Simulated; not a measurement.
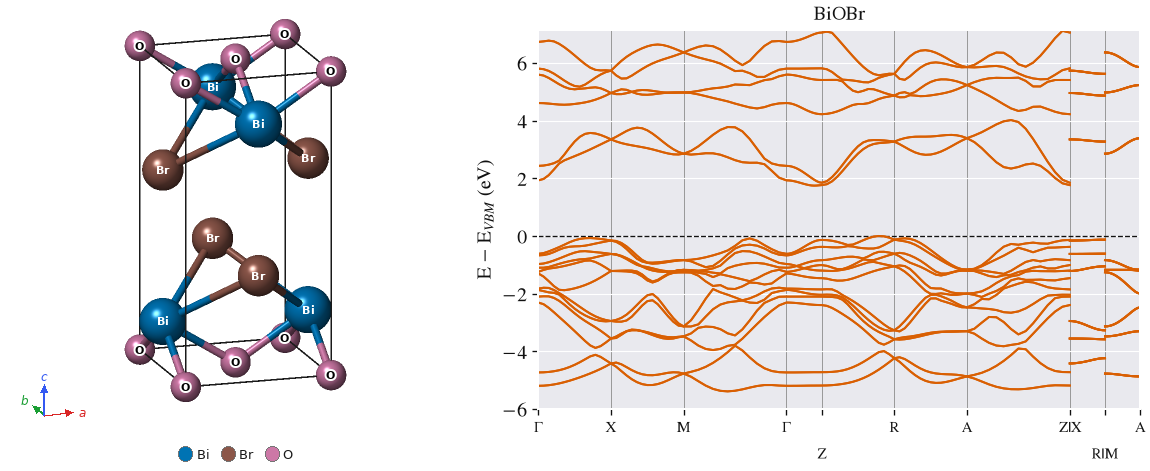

Band structure, beside the structure. Energies are counted from the top of the valence band.

Calculation on BiOBr, space group P4/nmm, 6 atoms in the cell; a = 3.916 Å, c = 8.077 Å (tetragonal axes).

Method: PBEsol, built-in PAW, spin-orbit coupling, no magnetisation, 7×7×4 k mesh, 420 eV cutoff, Fermi-Dirac smearing of 0.05 eV.

Question: Metal, semiconductor or insulator, and what is the gap?

Answer: A semiconductor. The gap along this path is 1.75 eV and indirect, from the valence-band top between Z and R to the conduction-band bottom between Γ and Z; the smallest direct gap is 1.90 eV, at Z. At Z the lowest conduction band lies only 0.02 eV higher.

Question: What are the direct gaps at R, Z and X?

Answer: The direct gaps are 3.40 eV at R, 1.90 eV at Z and 3.51 eV at X.

The PAW data sets were made with another functional. LDA, GGA and most meta-GGA functionals understate gaps.

Cost: the PBEsol band structure with spin-orbit coupling behind this (6 atoms in its input) took 57 s (wall time) on 2 threads of Intel Xeon 6975P-C (Granite Rapids), with a peak memory of 1.3 GiB. The host was shared, and the program was a development build.
